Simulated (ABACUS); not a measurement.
**Te: 7 runs along one coordinate**

System: Te (1 atom in the cell).
Method: Kohn-Sham DFT of a periodic cell, PBE, PseudoDojo NC SR 0.4.1 PBE standard, no spin polarisation (ABACUS 3.10.1).

The 7 runs differ only in the geometry, by an even scaling of the cell at fixed fractional positions. The structure derives from a Materials Project entry.

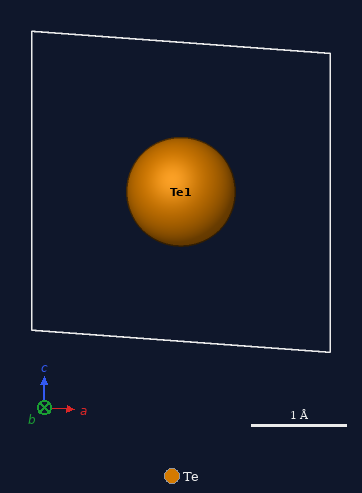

Figure 1. The structure of run 4 (ball-and-stick view of the cell of the calculation, along the b axis; atoms are numbered from 1 in the order of the input).

## Input of run 4
```
INPUT_PARAMETERS
suffix              Te
calculation         scf
basis_type          lcao
pseudo_dir          ./
orbital_dir         ./
symmetry            1
dft_functional      pbe
ecutwfc             100
pseudo_rcut         10
nspin               1
nbands              12
ks_solver           genelpa
smearing_method     fd
smearing_sigma      0.00367493
scf_thr             1e-07
scf_nmax            100
mixing_type         broyden
mixing_beta         0.7
cal_force           1
cal_stress          1
out_mul             1
```

## File STRU of run 4
```
ATOMIC_SPECIES
Te 127.6000 Te.upf

NUMERICAL_ORBITAL
Te_confined-atom_8au_2s2p2d.orb

LATTICE_CONSTANT
1.8897261246

LATTICE_VECTORS
2.3059043427 1.3313144930 1.6909537039
-2.3059043427 1.3313144930 1.6909537039
0.0000000000 -2.6626289860 1.6909537039

ATOMIC_POSITIONS
Direct

Te
0.0
1
0.5000000000 0.5000000000 0.5000000000 1 1 1
```

## File KPT of run 4
```
K_POINTS
0
Gamma
9 9 9 0 0 0
```

Command:
```bash
OMP_NUM_THREADS=1 mpirun -np 4 abacus > log
```

Lattice vectors (Å) and fractional positions of run 4:
```
   2.305904    1.331314    1.690954
  -2.305904    1.331314    1.690954
   0.000000   -2.662629    1.690954
Te  0.500000  0.500000  0.500000
```

Run 6 differs from it as follows:
```diff
-2.3059043427 1.3313144930 1.6909537039
--2.3059043427 1.3313144930 1.6909537039
-0.0000000000 -2.6626289860 1.6909537039
+2.3362486691 1.3488337980 1.7132056465
+-2.3362486691 1.3488337980 1.7132056465
+0.0000000000 -2.6976675961 1.7132056465
```

## Results, with one run withheld

```tsv
run	volume per atom (Å³)	free energy per atom, from the lowest run given (meV)	pressure (GPa)
1	29.277	102.26	8.87
2	29.900	71.21	7.14
3	30.523	46.53	5.58
4	31.146	27.62	4.17
5	31.769	13.96	2.91
6	32.392	?	?
7	33.015	0.00	0.75
```

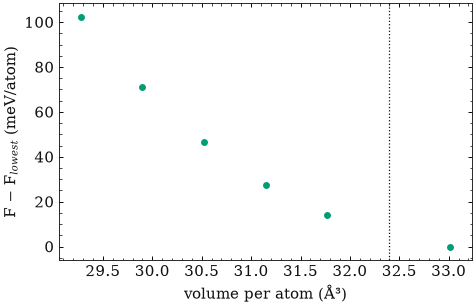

Figure 2. Free energy per atom of the runs given; the dotted line marks run 6.

What should run 6 give?

A cubic polynomial in V^(−2/3) (the Birch–Murnaghan form), fitted to the 6 runs given, misses them by at most 0.03 meV per atom. With x = V^(−2/3) − 0.10156 Å⁻², it reads F = 34.545 + 13419 x + 1.2831e+06 x² + 4.2315e+06 x³ (meV per atom). At run 6 it gives 4.88 meV per atom, and the run itself gives 4.84. The slope of the fit gives a pressure −dF/dV of 1.77 GPa there, and the run prints 1.77 GPa. The fit has no minimum inside this range.

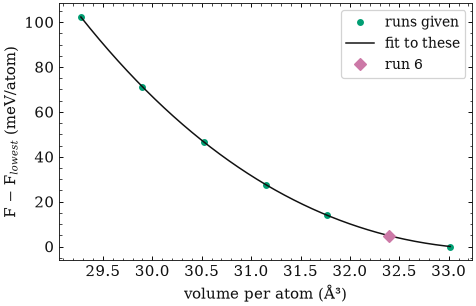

Figure 3. The fit and the withheld run.

## Some lines of the output (run 6)
```
[...]
                          Volume (Bohr^3) = 218.592
                             Volume (A^3) = 32.392
 E_Fermi        0.7252398007         9.8673937059
 E_Fermi        0.7249503219         9.8634551449
 E_Fermi        0.7253520194         9.8689205199
 E_Fermi        0.7255427696         9.8715158098
 E_Fermi        0.7255767768         9.8719785007
 E_Fermi        0.7255807579         9.8720326670
 E_KS(sigma->0) -209.7053867802      -2853.1881615042
 E_Fermi        0.7255806606         9.8720313427
 final etot is -2853.190613 eV
 EFERMI = 9.8720313427 eV
 TOTAL-PRESSURE: 17.714010 KBAR
 !FINAL_ETOT_IS -2853.1906130042543737 eV
```

Notes: Points of doubt noted for this run: home made orbitals.

Wall times: PBE equation of state (6 runs), 2.3 to 2.7 s each; PBE single point, 2.6 s. They ran on 4 MPI ranks of AMD EPYC 7B13 (Zen 3). The times give a sense of scale, and aren't a controlled comparison. The hosts were shared with other jobs, which can slow a run.
